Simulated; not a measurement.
# Geometry relaxation, with input and output: Fe (part 2 of 2)

Fe (Fm-3m, 1 atom in the cell); DFT, PBE, plane waves, PAW, no spin polarisation; cutoff 200 eV, 9×9×9 k-mesh, Fermi–Dirac smearing of 0.0577 eV. The structure derives from an entry of the Crystallography Open Database. The run did not end well. The settings are looser than a standard set-up, so the numbers are not reference values.

Geometry of the input (Å; fractional positions):
```
0.0000  1.7552  1.7552
1.7552  0.0000  1.7552
1.7552  1.7552  0.0000
Fe 0.0000  0.0000  0.0000
```

**Output, continued**
```
relax step  38: F+E_penalty+E_count = -4462.67838007 eV  Δ(F+E_penalty+E_count) = +1.890e0 eV  max|allowed force component| = 0.000e0 eV/Å  Δτ_max = 0.0000 Å  P = -49.629 GPa  Ω = 8.659 Å³  energy of the carried Pulay correction = -1.909e0 eV  (6 SCF iters, dr2 threshold 1.00e-7 eV, accepted)
SCF 39 converged in 6 iterations: F = -4463.694093 eV  dr2 = 1.13e-10
relax step  39: F+E_penalty+E_count = -4463.69409262 eV  Δ(F+E_penalty+E_count) = -1.016e0 eV  max|allowed force component| = 0.000e0 eV/Å  Δτ_max = 0.0000 Å  P = +15.964 GPa  Ω = 8.531 Å³  energy of the carried Pulay correction = -9.072e-1 eV  (6 SCF iters, dr2 threshold 1.00e-7 eV, accepted)
Crystal: 1 atoms, lattice volume = 8.562 Å³
iter 1 solved again at ethr=1.95e-6 eV; its pass at ethr=3.10e-3 eV (dr2=3.12e-4 eV) is discarded
SCF iter   1: F=—  HF=-4463.454420 eV  |F-HF|=—  |Δ(HF+E_count)|=         —  Δρ=3.12e-3  dr2=3.10e-4  ethr=1.95e-6  ⟨swp⟩=1.0  Hψ=2174  notcnv=0
preconditioner: auto → none  [metal: Δε(μ)=0.103 eV  Ē_g=12.735 eV  σ=0.058 eV  W_gap=0.39  n_scr=0 (ndim 8)  ℏωp=35.9 eV  f_vac=0.000  D(μ)=0.98/eV (n_scr^D=14)]
SCF iter   2: F=—  HF=-4463.454277 eV  |F-HF|=—  |Δ(HF+E_count)|=   1.43e-4  Δρ=1.69e-3  dr2=1.71e-4  ethr=1.94e-6  ⟨swp⟩=2.1  Hψ=670  notcnv=0
SCF iter   3: F=—  HF=-4463.454238 eV  |F-HF|=—  |Δ(HF+E_count)|=   3.82e-5  Δρ=4.73e-4  dr2=7.52e-6  ethr=1.07e-6  ⟨swp⟩=2.2  Hψ=504  notcnv=0
SCF iter   4: F=—  HF=-4463.454214 eV  |F-HF|=—  |Δ(HF+E_count)|=   2.47e-5  Δρ=1.20e-5  dr2=5.60e-9  ethr=4.70e-8  ⟨swp⟩=1.1  Hψ=436  notcnv=0
SCF iter   5: F=—  HF=-4463.454215 eV  |F-HF|=—  |Δ(HF+E_count)|=   8.00e-7  Δρ=2.05e-6  dr2=1.26e-10  ethr=3.50e-11  ⟨swp⟩=2.0  Hψ=568  notcnv=0
SCF iter   6: F=-4463.454215 eV  HF=-4463.454215 eV  |F-HF|=2.73e-12  |Δ(HF+E_count)|=  4.00e-11  Δρ=3.22e-7  dr2=5.36e-12  ethr=1.00e-12  ⟨swp⟩=4.0  Hψ=1411  notcnv=0
SCF 40 converged in 6 iterations: F = -4463.454215 eV  dr2 = 5.36e-12
  greatest PAW one-centre occupation: 1.077 electrons in one spin orbital (limit 2), on the Fe atom at site 0 (counted from 0), in its partial waves of l = 1
relax step  40: F+E_penalty+E_count = -4463.45421451 eV  Δ(F+E_penalty+E_count) = +2.399e-1 eV  max|allowed force component| = 0.000e0 eV/Å  Δτ_max = 0.0000 Å  P = +0.222 GPa  Ω = 8.562 Å³  energy of the carried Pulay correction = -1.149e0 eV  (6 SCF iters, accepted)
```

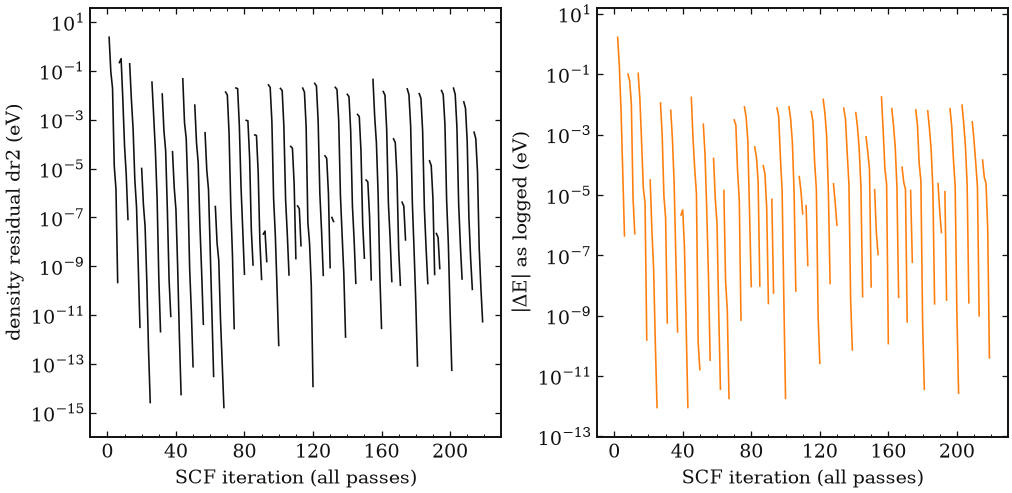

Convergence of the self-consistent field: density residual dr2 and size of the energy change against the SCF iteration. The dotted lines part the SCF passes of the relaxation: geometry steps, rejected trials and re-solves on a re-selected basis. The 40 passes take 2 to 7 iterations each, 219 in all.

```
Step failed. What follows is not a result of the run: it is the report of the last solve that finished, which converged after 6 SCF iterations.
Free energy (F): -4463.454215 eV
Harris-Foulkes:  -4463.454215 eV  (|F-HF|=2.73e-12)
Internal energy: -4463.443675 eV  (E = F + TS)
E sigma→0 (E₀):  -4463.448945 eV
Entropy (-TS):   -0.010540 eV (-10.540 meV/atom)
Fermi energy:    25.464977 eV
--- Per-component energies (eV) ---
  E_band       = -124.114361
  E_kinetic    = 393.554059
  E_local      = -1726.225066  (includes V_loc(G=0)·N_el)
  E_nonlocal   = 245.034373
  E_hartree    = 751.065073
  E_xc         = -124.197381
  E_vxc        = -160.187085  (∫ρ·V_xc dr)
  E_paw        = -1400.481316  (= ΣΔE_a)
  E_vpaw       = -378.449466  (= ΣTr[D̂ρ^β])
  E_aug_tail   = 0.028554  (compensation charges beyond the density's cutoff)
  E_ewald      = -2602.221971
  E_smearing   = -0.010540  (= −TS)
  E_closure    = 0.000000  (closes the sum)
  Σ components = -4463.454215   (vs F -4463.454215, Δ=0.00e0)
--- Forces (eV/Å), atoms counted from 1 ---
  atom   1  Fe    -0.00000000     0.00000000    -0.00000000
  max |Σ_I F_I| component: 8.22e-32 eV/Å
--- Stress (GPa, compression-positive) ---
    -1254.187524       0.000000       0.000000
        0.000000   -1254.187524       0.000000
        0.000000       0.000000   -1254.187524
  P = ⅓ Tr σ = -1254.1875 GPa (-12541.875 kbar)
--- Band table (eV; the first three rows and the last of 35) ---
  k-point 0: bands = ["-64.5437", "-29.5738", "-29.5738", "-29.5738", "15.7150", "22.5018", "22.5018", "22.5018", "24.6540", "24.6540", "49.8062", "56.9948"]
  k-point 1: bands = ["-64.4951", "-29.6351", "-29.5491", "-29.5491", "16.3098", "22.3514", "22.6808", "22.6808", "24.6418", "24.6418", "49.2479", "53.0033"]
  k-point 2: bands = ["-64.3311", "-29.6709", "-29.4652", "-29.4652", "17.9151", "22.6173", "23.0102", "23.0102", "24.8237", "24.8237", "45.3934", "50.7851"]
  k-point 34: bands = ["-63.9726", "-29.5741", "-29.4748", "-29.3480", "21.3247", "22.1802", "22.8471", "25.1231", "27.0278", "34.7415", "38.2603", "39.7213"]
End of that report.
this run last wrote the structure of step 40 to [file]
Error: variable-cell relaxation did not converge after 40 `relax_step` rows, as none of its last 9 fresh-basis SCF(s) at a relaxed cell met both thresholds with a finite energy. The last misses `relax.cell.stress_tol`: largest allowed force component 0.00e0 eV/Å (`relax.f_tol` 1.00e-2 eV/Å), stress off the target on the free part of the cell 7.48e1 GPa (`relax.cell.stress_tol` 5.00e-2 GPa), F+E_penalty+E_count -4464.56851705 eV. The closest is row 8, whose structure comes with this error. Larger ratio of force or stress to its threshold at each such SCF whose figures are numbers: 1893.807, 1096.583, 1873.280, 2532.028, 3494.375, 2192.926, 1680.540, 1208.971, 1495.732. The dense FFT grid had 12×12×12 points at the cell where the steps before the first such SCF started and at every such SCF. After the last such SCF `relax.max_steps` ran out. If the threshold ratios fall while the rows' cell is stable, continue in a new run from this error's structure with a larger `relax.max_steps`. Ratios that fall only as the cell collapses won't converge, and for ratios that don't fall see `relax.cell`. Where this run's directory can be resumed (`checkpoint.write`), a resume goes on for up to `relax.max_steps` more
  cell:  # Å, volume = 10.2619 Å³
    - [2.985569624619086e-35, 1.7247750295580242, 1.7247750295580242]
    - [1.7247750295580242, -1.4689002262676144e-34, 1.7247750295580242]
    - [1.7247750295580242, 1.7247750295580242, 1.3853042714434884e-34]
  atoms:
    - { symbol: Fe, position: [0.0, 0.0, 0.0] }
```

**Trajectory as extended XYZ (Å, eV, eV/Å), 40 frames, from step=1 to step=40**
```
1
Lattice="0.0000 1.7552 1.7552 1.7552 0.0000 1.7552 1.7552 1.7552 0.0000" Properties=species:S:1:pos:R:3:forces:R:3 step=1 energy=-4463.44547 pressure_GPa=-94.67
Fe    0.0000    0.0000    0.0000    0.0000   0.0000   0.0000
1
Lattice="0.0000 1.6697 1.6697 1.6697 0.0000 1.6697 1.6697 1.6697 0.0000" Properties=species:S:1:pos:R:3:forces:R:3 step=2 energy=-4471.61133 pressure_GPa=439.77 accepted=F
Fe    0.0000    0.0000    0.0000    0.0000   0.0000   0.0000
1
Lattice="0.0000 1.7388 1.7388 1.7388 0.0000 1.7388 1.7388 1.7388 0.0000" Properties=species:S:1:pos:R:3:forces:R:3 step=3 energy=-4465.36530 pressure_GPa=3.12
Fe    0.0000    0.0000    0.0000    0.0000   0.0000   0.0000
1
Lattice="0.0000 1.7393 1.7393 1.7393 0.0000 1.7393 1.7393 1.7393 0.0000" Properties=species:S:1:pos:R:3:forces:R:3 step=4 energy=-4465.30770 pressure_GPa=-0.01
Fe    0.0000    0.0000    0.0000    0.0000   0.0000   0.0000
1
Lattice="0.0000 1.7393 1.7393 1.7393 0.0000 1.7393 1.7393 1.7393 0.0000" Properties=species:S:1:pos:R:3:forces:R:3 step=5 energy=-4463.61507 pressure_GPa=-94.69
Fe    0.0000    0.0000    0.0000    0.0000   0.0000   0.0000
1
Lattice="0.0000 1.7237 1.7237 1.7237 0.0000 1.7237 1.7237 1.7237 0.0000" Properties=species:S:1:pos:R:3:forces:R:3 step=6 energy=-4465.44266 pressure_GPa=6.92
Fe    0.0000    0.0000    0.0000    0.0000   0.0000   0.0000
1
Lattice="0.0000 1.7248 1.7248 1.7248 0.0000 1.7248 1.7248 1.7248 0.0000" Properties=species:S:1:pos:R:3:forces:R:3 step=7 energy=-4465.32105 pressure_GPa=-0.04
Fe    0.0000    0.0000    0.0000    0.0000   0.0000   0.0000
1
Lattice="0.0000 1.7248 1.7248 1.7248 0.0000 1.7248 1.7248 1.7248 0.0000" Properties=species:S:1:pos:R:3:forces:R:3 step=8 energy=-4463.48955 pressure_GPa=-54.83
Fe    0.0000    0.0000    0.0000    0.0000   0.0000   0.0000
1
Lattice="0.0000 1.7162 1.7162 1.7162 0.0000 1.7162 1.7162 1.7162 0.0000" Properties=species:S:1:pos:R:3:forces:R:3 step=9 energy=-4464.52855 pressure_GPa=-12.06
Fe    0.0000    0.0000    0.0000    0.0000   0.0000   0.0000
1
Lattice="0.0000 1.7139 1.7139 1.7139 0.0000 1.7139 1.7139 1.7139 0.0000" Properties=species:S:1:pos:R:3:forces:R:3 step=10 energy=-4464.80856 pressure_GPa=-0.33
Fe    0.0000    0.0000    0.0000    0.0000   0.0000   0.0000
1
Lattice="0.0000 1.7138 1.7138 1.7138 0.0000 1.7138 1.7138 1.7138 0.0000" Properties=species:S:1:pos:R:3:forces:R:3 step=11 energy=-4464.81662 pressure_GPa=0.01
Fe    0.0000    0.0000    0.0000    0.0000   0.0000   0.0000
1
Lattice="0.0000 1.7138 1.7138 1.7138 0.0000 1.7138 1.7138 1.7138 0.0000" Properties=species:S:1:pos:R:3:forces:R:3 step=12 energy=-4463.94976 pressure_GPa=-93.66
Fe    0.0000    0.0000    0.0000    0.0000   0.0000   0.0000
1
Lattice="0.0000 1.6947 1.6947 1.6947 0.0000 1.6947 1.6947 1.6947 0.0000" Properties=species:S:1:pos:R:3:forces:R:3 step=13 energy=-4466.17141 pressure_GPa=46.05
Fe    0.0000    0.0000    0.0000    0.0000   0.0000   0.0000
1
Lattice="0.0000 1.6989 1.6989 1.6989 0.0000 1.6989 1.6989 1.6989 0.0000" Properties=species:S:1:pos:R:3:forces:R:3 step=14 energy=-4465.70483 pressure_GPa=15.23
Fe    0.0000    0.0000    0.0000    0.0000   0.0000   0.0000
1
Lattice="0.0000 1.7010 1.7010 1.7010 0.0000 1.7010 1.7010 1.7010 0.0000" Properties=species:S:1:pos:R:3:forces:R:3 step=15 energy=-4465.46772 pressure_GPa=-0.10
Fe    0.0000    0.0000    0.0000    0.0000   0.0000   0.0000
1
Lattice="0.0000 1.7010 1.7010 1.7010 0.0000 1.7010 1.7010 1.7010 0.0000" Properties=species:S:1:pos:R:3:forces:R:3 step=16 energy=-4465.46935 pressure_GPa=-0.00
Fe    0.0000    0.0000    0.0000    0.0000   0.0000   0.0000
1
Lattice="0.0000 1.7010 1.7010 1.7010 0.0000 1.7010 1.7010 1.7010 0.0000" Properties=species:S:1:pos:R:3:forces:R:3 step=17 energy=-4463.77329 pressure_GPa=-126.60
Fe    0.0000    0.0000    0.0000    0.0000   0.0000   0.0000
1
Lattice="0.0000 1.6837 1.6837 1.6837 0.0000 1.6837 1.6837 1.6837 0.0000" Properties=species:S:1:pos:R:3:forces:R:3 step=18 energy=-4465.83525 pressure_GPa=9.70
Fe    0.0000    0.0000    0.0000    0.0000   0.0000   0.0000
1
Lattice="0.0000 1.6848 1.6848 1.6848 0.0000 1.6848 1.6848 1.6848 0.0000" Properties=species:S:1:pos:R:3:forces:R:3 step=19 energy=-4465.70465 pressure_GPa=0.59
Fe    0.0000    0.0000    0.0000    0.0000   0.0000   0.0000
1
Lattice="0.0000 1.6849 1.6849 1.6849 0.0000 1.6849 1.6849 1.6849 0.0000" Properties=species:S:1:pos:R:3:forces:R:3 step=20 energy=-4465.69616 pressure_GPa=0.01
Fe    0.0000    0.0000    0.0000    0.0000   0.0000   0.0000
1
Lattice="0.0000 1.6849 1.6849 1.6849 0.0000 1.6849 1.6849 1.6849 0.0000" Properties=species:S:1:pos:R:3:forces:R:3 step=21 energy=-4464.27209 pressure_GPa=-174.72
Fe    0.0000    0.0000    0.0000    0.0000   0.0000   0.0000
1
Lattice="0.0000 1.6624 1.6624 1.6624 0.0000 1.6624 1.6624 1.6624 0.0000" Properties=species:S:1:pos:R:3:forces:R:3 step=22 energy=-4466.83098 pressure_GPa=6.51
Fe    0.0000    0.0000    0.0000    0.0000   0.0000   0.0000
1
Lattice="0.0000 1.6632 1.6632 1.6632 0.0000 1.6632 1.6632 1.6632 0.0000" Properties=species:S:1:pos:R:3:forces:R:3 step=23 energy=-4466.75053 pressure_GPa=0.37
Fe    0.0000    0.0000    0.0000    0.0000   0.0000   0.0000
1
Lattice="0.0000 1.6632 1.6632 1.6632 0.0000 1.6632 1.6632 1.6632 0.0000" Properties=species:S:1:pos:R:3:forces:R:3 step=24 energy=-4466.74566 pressure_GPa=-0.01
Fe    0.0000    0.0000    0.0000    0.0000   0.0000   0.0000
1
Lattice="0.0000 1.6632 1.6632 1.6632 0.0000 1.6632 1.6632 1.6632 0.0000" Properties=species:S:1:pos:R:3:forces:R:3 step=25 energy=-4464.78732 pressure_GPa=-109.65
Fe    0.0000    0.0000    0.0000    0.0000   0.0000   0.0000
1
Lattice="0.0000 1.6497 1.6497 1.6497 0.0000 1.6497 1.6497 1.6497 0.0000" Properties=species:S:1:pos:R:3:forces:R:3 step=26 energy=-4466.31541 pressure_GPa=-32.19
Fe    0.0000    0.0000    0.0000    0.0000   0.0000   0.0000
1
Lattice="0.0000 1.6442 1.6442 1.6442 0.0000 1.6442 1.6442 1.6442 0.0000" Properties=species:S:1:pos:R:3:forces:R:3 step=27 energy=-4466.89410 pressure_GPa=-1.39
Fe    0.0000    0.0000    0.0000    0.0000   0.0000   0.0000
1
Lattice="0.0000 1.6440 1.6440 1.6440 0.0000 1.6440 1.6440 1.6440 0.0000" Properties=species:S:1:pos:R:3:forces:R:3 step=28 energy=-4466.91942 pressure_GPa=-0.02
Fe    0.0000    0.0000    0.0000    0.0000   0.0000   0.0000
1
Lattice="0.0000 1.6440 1.6440 1.6440 0.0000 1.6440 1.6440 1.6440 0.0000" Properties=species:S:1:pos:R:3:forces:R:3 step=29 energy=-4464.89013 pressure_GPa=-84.03
Fe    0.0000    0.0000    0.0000    0.0000   0.0000   0.0000
1
Lattice="0.0000 1.6289 1.6289 1.6289 0.0000 1.6289 1.6289 1.6289 0.0000" Properties=species:S:1:pos:R:3:forces:R:3 step=30 energy=-4466.55981 pressure_GPa=-7.81
Fe    0.0000    0.0000    0.0000    0.0000   0.0000   0.0000
1
Lattice="0.0000 1.6273 1.6273 1.6273 0.0000 1.6273 1.6273 1.6273 0.0000" Properties=species:S:1:pos:R:3:forces:R:3 step=31 energy=-4466.73215 pressure_GPa=0.43
Fe    0.0000    0.0000    0.0000    0.0000   0.0000   0.0000
1
Lattice="0.0000 1.6273 1.6273 1.6273 0.0000 1.6273 1.6273 1.6273 0.0000" Properties=species:S:1:pos:R:3:forces:R:3 step=32 energy=-4466.72314 pressure_GPa=0.01
Fe    0.0000    0.0000    0.0000    0.0000   0.0000   0.0000
1
Lattice="0.0000 1.6273 1.6273 1.6273 0.0000 1.6273 1.6273 1.6273 0.0000" Properties=species:S:1:pos:R:3:forces:R:3 step=33 energy=-4465.18870 pressure_GPa=-60.45
Fe    0.0000    0.0000    0.0000    0.0000   0.0000   0.0000
1
Lattice="0.0000 1.6138 1.6138 1.6138 0.0000 1.6138 1.6138 1.6138 0.0000" Properties=species:S:1:pos:R:3:forces:R:3 step=34 energy=-4466.64423 pressure_GPa=2.61
Fe    0.0000    0.0000    0.0000    0.0000   0.0000   0.0000
1
Lattice="0.0000 1.6144 1.6144 1.6144 0.0000 1.6144 1.6144 1.6144 0.0000" Properties=species:S:1:pos:R:3:forces:R:3 step=35 energy=-4466.58458 pressure_GPa=-0.07
Fe    0.0000    0.0000    0.0000    0.0000   0.0000   0.0000
1
Lattice="0.0000 1.6144 1.6144 1.6144 0.0000 1.6144 1.6144 1.6144 0.0000" Properties=species:S:1:pos:R:3:forces:R:3 step=36 energy=-4466.58619 pressure_GPa=-0.00
Fe    0.0000    0.0000    0.0000    0.0000   0.0000   0.0000
1
Lattice="0.0000 1.6144 1.6144 1.6144 0.0000 1.6144 1.6144 1.6144 0.0000" Properties=species:S:1:pos:R:3:forces:R:3 step=37 energy=-4464.56852 pressure_GPa=74.79
Fe    0.0000    0.0000    0.0000    0.0000   0.0000   0.0000
1
Lattice="0.0000 1.6299 1.6299 1.6299 0.0000 1.6299 1.6299 1.6299 0.0000" Properties=species:S:1:pos:R:3:forces:R:3 step=38 energy=-4462.67838 pressure_GPa=-49.63
Fe    0.0000    0.0000    0.0000    0.0000   0.0000   0.0000
1
Lattice="0.0000 1.6218 1.6218 1.6218 0.0000 1.6218 1.6218 1.6218 0.0000" Properties=species:S:1:pos:R:3:forces:R:3 step=39 energy=-4463.69409 pressure_GPa=15.96
Fe    0.0000    0.0000    0.0000    0.0000   0.0000   0.0000
1
Lattice="0.0000 1.6237 1.6237 1.6237 0.0000 1.6237 1.6237 1.6237 0.0000" Properties=species:S:1:pos:R:3:forces:R:3 step=40 energy=-4463.45421 pressure_GPa=0.22
Fe    0.0000    0.0000    0.0000    0.0000   0.0000   0.0000
```

**What the run reported**

```csv
quantity,value
outcome,not converged
space group (tolerance 0.01 Å),Fm-3m (225)
final cell,"a = 2.296 Å, b = 2.296 Å, c = 2.296 Å, α = 60.00°, β = 60.00°, γ = 60.00°"
wall time,8.6 s
peak memory,0.28 GiB
```

Settings noted for this run: basis.ecutwfc set to 200 eV (from 420). The run did not converge: “variable-cell relaxation did not converge after 40 `relax_step` rows, as none of its last 9 fresh-basis SCF(s) at a relaxed cell met both thresholds with a finite energy …” Its last values aren't those of a finished run. The program warns: the cutoff is below the recommended one.
